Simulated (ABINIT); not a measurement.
## Positron calculation of Si (part 1 of 2)

Si (2 atoms in the cell), computed with Kohn-Sham DFT of a periodic cell, LDA, JTH PAW LDA v2.0, no spin polarisation (ABINIT 10.8.3).

The structure derives from a Materials Project entry.

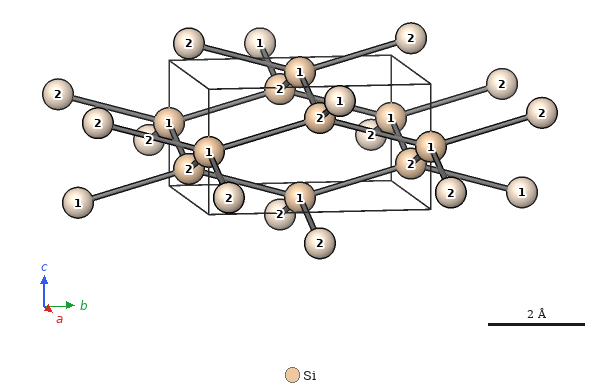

*The structure (ball-and-stick view of the cell 2 times as large as that of the calculation, set on its symmetry axes, seen slightly off an axis; neighbours outside the cell are drawn fainter; atoms are numbered from 1 in the order of the input). An atom can appear more than once, as a periodic image.*

The input
```
# Datasets
ndtset 2

# Pseudopotentials
pp_dirpath "./"
pseudos "Si.LDA_PW-JTH.xml"

# Structure
acell 3.6074588965 3.6074588965 3.6074588965 Angstrom
rprim
    -0.6573525500     0.6573525500     0.3684769329
     0.6573525500    -0.6573525500     0.3684769329
     0.6573525500     0.6573525500    -0.3684769329
ntypat 1
znucl 14
natom 2
typat 1 1
xred
            1/2            1/2            0.0
            1/4            3/4            1/2

# Plane-wave basis
ecut 11.0
pawecutdg 22.0

# Exchange and correlation
ixc 7

# SCF cycle
nstep 80

# Output
iomode 3
prteig 0
prtebands 0
prtwf 0

# Dataset 1: electrons
kptopt1 1
ngkpt1 8 8 8
nshiftk1 1
shiftk1 0.0 0.0 0.0
nband1 8
occopt1 3
tsmear1 0.00183747
tolvrs1 1.0e-10
prtden1 1

# Dataset 2: positron in the electrons' density
positron2 1
ixcpositron2 11
getden2 1
kptopt2 0
nkpt2 1
kpt2 0.0 0.0 0.0
nband2 1
occopt2 2
occ2 1.0
posocc2 1.0
toldfe2 1.0e-7
nline2 10
nnsclo2 2
optforces2 0
optstress2 0
prtden2 0
```

Hardware: 1 thread of Arm Neoverse V2, 24 GiB of memory available, shared host.

Launch command:
```bash
abinit run.abi > log 2>&1
```

What the program printed
```
.Version 10.8.3 of ABINIT
 DATASET    1 : space group I4_1/a m d (#141); Bravais tI (body-center tetrag.)
================================================================================
 Values of the parameters that define the memory need for DATASET  1.
     intxc =       0    ionmov =       0      iscf =      17    lmnmax =       8
     lnmax =       4     mgfft =      24  mpssoang =       2    mqgrid =    3001
     natom =       2  nloc_mem =       2    nspden =       1   nspinor =       1
    nsppol =       1      nsym =      16    n1xccc =       1    ntypat =       1
    occopt =       3   xclevel =       1
       mpw =         362          nfft =       13824          nkpt =          59
 PAW method is used; the additional fine FFT grid is defined by:
   mgfftf=        30    nfftf =     27000
================================================================================
================================================================================

 DATASET    2 : space group I4_1/a m d (#141); Bravais tI (body-center tetrag.)
================================================================================
 Values of the parameters that define the memory need for DATASET  2.
     intxc =       0    ionmov =       0      iscf =      17    lmnmax =       8
     lnmax =       4     mgfft =      24  mpssoang =       2    mqgrid =    3001
     natom =       2  nloc_mem =       2    nspden =       1   nspinor =       1
    nsppol =       1      nsym =      16    n1xccc =       1    ntypat =       1
    occopt =       2   xclevel =       1
       mpw =         176          nfft =       13824          nkpt =           1
 PAW method is used; the additional fine FFT grid is defined by:
   mgfftf=        30    nfftf =     27000
================================================================================
================================================================================

--------------------------------------------------------------------------------
------------- Echo of variables that govern the present computation ------------
--------------------------------------------------------------------------------
 -outvars: echo values of preprocessed input variables --------
            acell      6.8171093249E+00  6.8171093249E+00  6.8171093249E+00 Bohr
              amu      2.80855000E+01
             ecut      1.10000000E+01 Hartree
           getden1          0
           getden2          1
                       outvar_i_n : Printing only first  50 k-points.
              ixc           7
      ixcpositron1          1
      ixcpositron2         11
           jdtset        1    2
                       outvar_i_n : Printing only first  50 k-points.
           kptopt1          1
           kptopt2          0
         kptrlatt        8    0    0      0    8    0      0    0    8
          kptrlen1     4.01911606E+01
          kptrlen2     3.00000000E+01
            natom           2
            nband1          8
            nband2          1
           ndtset           2
            ngfft          24      24      24
          ngfftdg          30      30      30
             nkpt1         59
             nkpt2          1
            nline1          4
            nline2         10
           nnsclo1          0
           nnsclo2          2
            nstep          80
             nsym          16
           ntypat           1
                       prtocc : prtvol=0, do not print more k-points.
           occopt1          3
           occopt2          2
        optforces1          2
        optforces2          0
        optstress1          1
        optstress2          0
        pawecutdg      2.20000000E+01 Hartree
         positron1          0
         positron2          1
           prtden1          1
           prtden2          0
        prtebands           0
           prteig           0
            prtwf           0
            rprim     -6.5735255000E-01  6.5735255000E-01  3.6847693290E-01
                       6.5735255000E-01 -6.5735255000E-01  3.6847693290E-01
                       6.5735255000E-01  6.5735255000E-01 -3.6847693290E-01
           shiftk1     0.00000000E+00  0.00000000E+00  0.00000000E+00
           shiftk2     5.00000000E-01  5.00000000E-01  5.00000000E-01
          spgroup         141
           toldfe1     0.00000000E+00 Hartree
           toldfe2     1.00000000E-07 Hartree
           tolvrs1     1.00000000E-10
           tolvrs2     0.00000000E+00
           tsmear1     1.83747000E-03 Hartree
           tsmear2     1.00000000E-02 Hartree
            typat      1  1
           useylm           1
                       outvars : Printing only first  50 k-points.
           xangst     -2.1097297636E-17 -2.1097297636E-17  1.3292653897E+00
                       2.3713723046E+00 -2.0672856535E-16  6.6463269487E-01
            xcart     -3.9868114528E-17 -3.9868114528E-17  2.5119475353E+00
                       4.4812441983E+00 -3.9066037091E-16  1.2559737676E+00
             xred      5.0000000000E-01  5.0000000000E-01 -8.8966619010E-18
                       2.5000000000E-01  7.5000000000E-01  5.0000000000E-01
            znucl       14.00000

================================================================================

 chkinp: Checking input parameters for consistency, jdtset=   1.

 chkinp: Checking input parameters for consistency, jdtset=   2.

================================================================================
== DATASET  1 ==================================================================

--- !DatasetInfo
iteration_state: {dtset: 1, }
dimensions: {natom: 2, nkpt: 59, mband: 8, nsppol: 1, nspinor: 1, nspden: 1, mpw: 362, }
cutoff_energies: {ecut:  11.0, pawecutdg:  22.0, }
electrons: {nelect:   8.00000000E+00, charge:   0.00000000E+00, occopt:   3.00000000E+00, tsmear:   1.83747000E-03, }
meta: {optdriver: 0, ionmov: 0, optcell: 0, iscf: 17, paral_kgb: 0, }
...

 Exchange-correlation functional for the present dataset will be:
  LDA: Perdew-Wang 92 LSD fit to Ceperley-Alder data - ixc=7
  J.P.Perdew and Y.Wang, PRB 45, 13244 (1992)

 Real(R)+Recip(G) space primitive vectors, cartesian coordinates (Bohr,Bohr^-1):
 R(1)= -4.4812442  4.4812442  2.5119475  G(1)=  0.0000000  0.1115762  0.1990487
 R(2)=  4.4812442 -4.4812442  2.5119475  G(2)=  0.1115762  0.0000000  0.1990487
 R(3)=  4.4812442  4.4812442 -2.5119475  G(3)=  0.1115762  0.1115762  0.0000000
 Unit cell volume ucvol=  2.0177520E+02 bohr^3
 Angles (23,13,12)=  9.78034512E+01  9.78034512E+01  1.36756567E+02 degrees

 Coarse grid specifications (used for wave-functions):

 getcut: wavevector=  0.0000  0.0000  0.0000  ngfft=  24  24  24
         ecut(hartree)=     11.000   => boxcut(ratio)=   2.36156

 getcut : COMMENT -
  Note that boxcut > 2.2 ; recall that boxcut=Gcut(box)/Gcut(sphere) = 2
  is sufficient for exact treatment of convolution.
  Such a large boxcut is a waste : you could raise ecut
  e.g. ecut=   15.336701 Hartrees makes boxcut=2

 Fine grid specifications (used for densities):

 getcut: wavevector=  0.0000  0.0000  0.0000  ngfft=  30  30  30
         ecut(hartree)=     22.000   => boxcut(ratio)=   2.08428

--- Pseudopotential description ------------------------------------------------
- pspini: atom type   1  psp file is ./Si.LDA_PW-JTH.xml
 Pseudopotential format is: paw10
 basis_size (lnmax)=  4 (lmn_size=  8), orbitals=   0   0   1   1
 Spheres core radius: rc_sph= 1.90944987
 Shapefunction is BESSEL type: shapef(r,l)=aa(1,l)*jl(q(1,l)*r)+aa(2,l)*jl(q(2,l)*r)
 Radius for shape functions =  1.60149249
 Compensation charge density is not taken into account in XC energy/potential

   6.27238373E+01                                ecore*ucvol(ha*bohr**3)
--------------------------------------------------------------------------------

================================================================================

--- !BeginCycle
iteration_state: {dtset: 1, }
solver: {iscf: 17, nstep: 80, nline: 4, wfoptalg: 10, }
tolerances: {tolvrs: 1.00E-10, }
...

     iter   Etot(hartree)      deltaE(h)  residm     nres2
 ETOT  1  -7.9669221222588    -7.967E+00 2.709E-01 6.024E-01
 ETOT  2  -8.0242490447479    -5.733E-02 4.327E-02 9.173E-02
 ETOT  3  -8.0240110756817     2.380E-04 1.351E-02 7.443E-03
 ETOT  4  -8.0239968099997     1.427E-05 2.031E-03 5.702E-05
 ETOT  5  -8.0239965993216     2.107E-07 2.877E-04 1.087E-06
 ETOT  6  -8.0239965871266     1.219E-08 4.898E-04 1.497E-08
 ETOT  7  -8.0239965872869    -1.603E-10 9.686E-05 2.236E-09
 ETOT  8  -8.0239965872730     1.390E-11 1.592E-04 7.643E-11

 At SCF step    8       nres2   =  7.64E-11 < tolvrs=  1.00E-10 =>converged.

 Cartesian components of stress tensor (hartree/bohr^3)
  sigma(1 1)=  3.75235760E-05  sigma(3 2)=  0.00000000E+00
  sigma(2 2)=  3.75235760E-05  sigma(3 1)=  0.00000000E+00
  sigma(3 3)= -8.56971561E-06  sigma(2 1)=  0.00000000E+00

--- !ResultsGS
iteration_state: {dtset: 1, }
comment   : Summary of ground state results
lattice_vectors:
- [ -4.4812442,   4.4812442,   2.5119475, ]
- [  4.4812442,  -4.4812442,   2.5119475, ]
- [  4.4812442,   4.4812442,  -2.5119475, ]
lattice_lengths: [   6.81711,    6.81711,    6.81711, ]
lattice_angles: [ 97.803,  97.803, 136.757, ] # degrees, (23, 13, 12)
lattice_volume:   2.0177520E+02
convergence: {deltae:  1.390E-11, res2:  7.643E-11, residm:  1.592E-04, diffor: null, }
etotal    :  -8.02399659E+00
entropy   :   0.00000000E+00
fermie    :   3.21605229E-01
cartesian_stress_tensor: # hartree/bohr^3
- [  3.75235760E-05,   0.00000000E+00,   0.00000000E+00, ]
- [  0.00000000E+00,   3.75235760E-05,   0.00000000E+00, ]
- [  0.00000000E+00,   0.00000000E+00,  -8.56971561E-06, ]
pressure_GPa:  -6.5194E-01
xred      :
- [  5.0000E-01,   5.0000E-01,  -8.8967E-18, Si]
- [  2.5000E-01,   7.5000E-01,   5.0000E-01, Si]
cartesian_forces: # hartree/bohr
- [  6.16126470E-30,   3.78477689E-30,   1.14625893E-29, ]
- [ -6.16126470E-30,  -3.78477689E-30,  -1.14625893E-29, ]
force_length_stats: {min:   1.35527367E-29, max:   1.35527367E-29, mean:   1.35527367E-29, }
...

 Integrated electronic density in atomic spheres:
 ------------------------------------------------
 Atom  Sphere_radius  Integrated_density
    1        1.90945          1.51480995
    2        1.90945          1.54059757

================================================================================

 ----iterations are completed or convergence reached----
```
